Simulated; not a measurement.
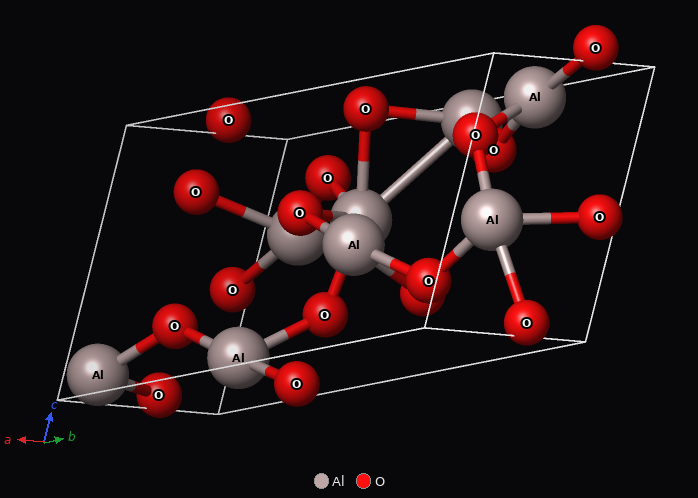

This ball-and-stick model is shown from a general direction. The wireframe shows the conventional unit cell.

Al₂O₃, space group P2_1 (No. 4), a = 3.31 Å, b = 11.36 Å, c = 5.06 Å, α = 90.00°, β = 106.35°, γ = 90.00°.

Method used: unnamed code, DFT PBE, scalar-relativistic, plane waves, PAW. It ran with a basis cut at 420 eV, k-points about 0.28 Å⁻¹ apart, Gaussian smearing of 0.02 eV, no spin polarisation.

**How large a gap does the method give, if there is one?**

An insulator at this level, with a gap of 4.36 eV on the k-mesh (the true edges may lie between mesh points, so the gap can be somewhat smaller).

**What is the pressure at this volume?**

The computed pressure is 17.4 GPa (compressed: it would expand). The stress isn't hydrostatic: its largest component is 21.8 GPa in size.

The structure comes from a structure listed in the Materials Project. The cell was then strained or its atoms displaced on purpose. A calculation with the program used it as input.

At this level of theory the cell isn't at rest (compressed, at 17 GPa and force components up to 2.4 eV/Å), so its distances can differ from those at equilibrium, the more so the softer the solid.

Time and hardware: the PBE single point behind this (20 atoms in its input) took 18 s on 4 threads of Arm Neoverse V2, with a peak memory of 0.81 GiB. Command: `dft run input.yaml --threads 4 --pin off --max-ram 7168MiB --backend cpu --events-out ev --progress --plain --runs-dir out`. The host was shared with other jobs. The program was a development build.
